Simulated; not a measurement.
Li2CuP (space group P6_3/mmc, No. 194): the geometry relaxed with DFT, r2SCAN, plane waves, PAW.

```yaml
crystal:
  lattice:
    - [3.99502, 0.00000, 0.00000]
    - [-1.99751, 3.45979, 0.00000]
    - [0.00000, 0.00000, 7.74025]
  atoms:
    - { symbol: Li, position: [0.66667, 0.33333, 0.58527] }
    - { symbol: Li, position: [0.33333, 0.66667, 0.08527] }
    - { symbol: Li, position: [0.66667, 0.33333, 0.91473] }
    - { symbol: Li, position: [0.33333, 0.66667, 0.41473] }
    - { symbol: Cu, position: [0.00000, 0.00000, 0.25000] }
    - { symbol: Cu, position: [0.00000, 0.00000, 0.75000] }
    - { symbol: P, position: [0.66667, 0.33333, 0.25000] }
    - { symbol: P, position: [0.33333, 0.66667, 0.75000] }
```

Describe the stacking along c, with columns A (0, 0), B (1/3, 2/3), C (2/3, 1/3) of the hexagonal mesh.

Li(B) – Cu(A)+P(C) – Li(B) – Li(C) – Cu(A)+P(B) – Li(C) (six layers in 7.74 Å).

P layers alone: CB, the hexagonal close-packed type.

Li: four tetrahedral sites; Cu: two in-plane triangular sites (per hexagonal cell).

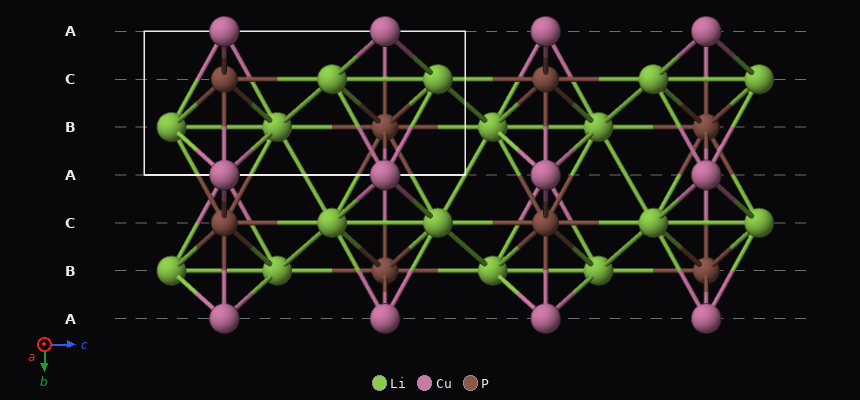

Projection along an edge of the hexagonal mesh, stacking direction c to the right. The dashed lines mark the three columns A (0, 0), B (1/3, 2/3) and C (2/3, 1/3). The sequence starts with the first layer at or above the cell's origin.

Timing: the r2SCAN relaxation behind this (8 atoms in its input) took 35 s (wall time) on 2 threads of AMD EPYC 7R13 (Zen 3). Command: `dft run input.yaml --threads 2 --pin off --max-ram 29491MiB --backend cpu --events-out ev --progress --plain --runs-dir out`. The host was shared, and the program was a development build.
